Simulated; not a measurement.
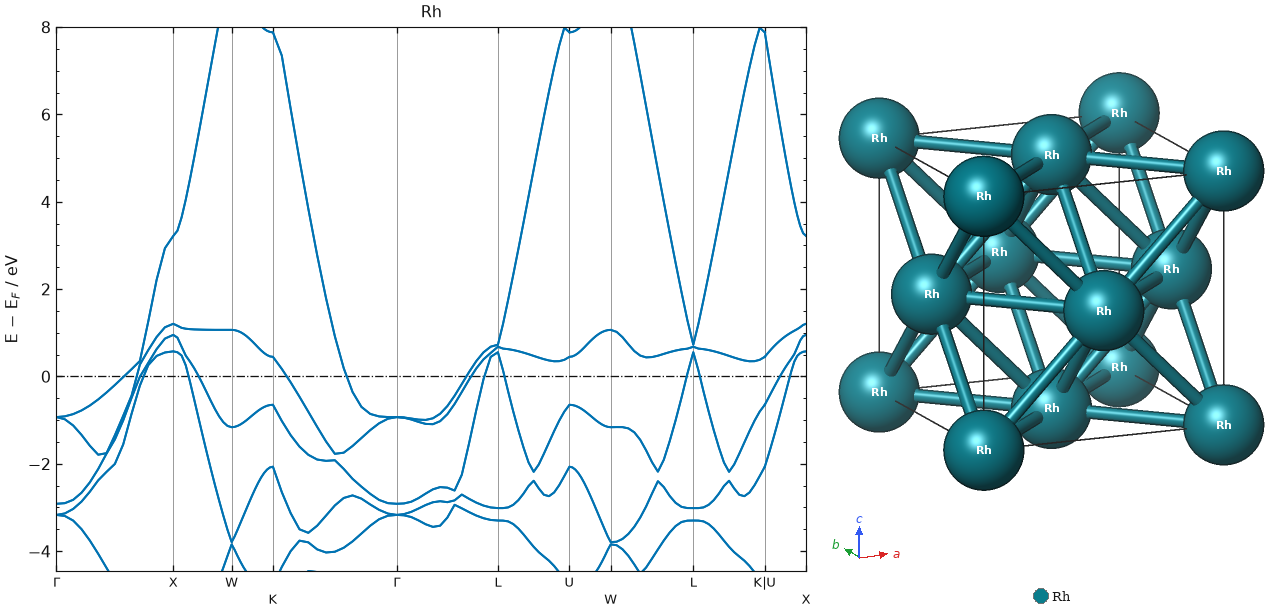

Band structure, beside the structure. Energies are counted from the Fermi level.

The material is fcc Rh, space group Fm-3m (No. 225), 1 atom in the primitive cell; cubic a = 3.796 Å.

Method: PBEsol, built-in PAW, spin-orbit coupling, no magnetisation, 9×9×9 k mesh, 420 eV cutoff, Fermi-Dirac smearing of 0.05 eV.

Does this material conduct, going by its bands?

Answer. A metal: 8 spinor bands cross the Fermi level along this path (the two partners of a degenerate pair count as two).

Which levels at W lie nearest to the Fermi level?

Answer. At W the nearest levels lie 1.16 eV below and 1.07 eV above the Fermi level.

On which lines of the path do bands cross the Fermi level?

Answer. Bands cross the Fermi level on Γ–X, X–W, K–Γ, Γ–L, L–U, W–L, L–K and U–X, and not on W–K and U–W.

The PAW data sets were made with another functional. The k mesh is thin for a metal, so its Fermi level is uncertain by some hundredths of an eV. The cell is at −3 GPa in this functional.

Run time: the PBEsol band structure with spin-orbit coupling behind this took 6.8 s on 2 threads of Arm Neoverse V1, with a peak memory of 0.34 GiB. Launch command: `dft run input.yaml --threads 2 --pin off --max-ram 5632MiB --backend cpu --events-out ev --progress --plain --runs-dir out`. The host was shared, and the program was a development build.
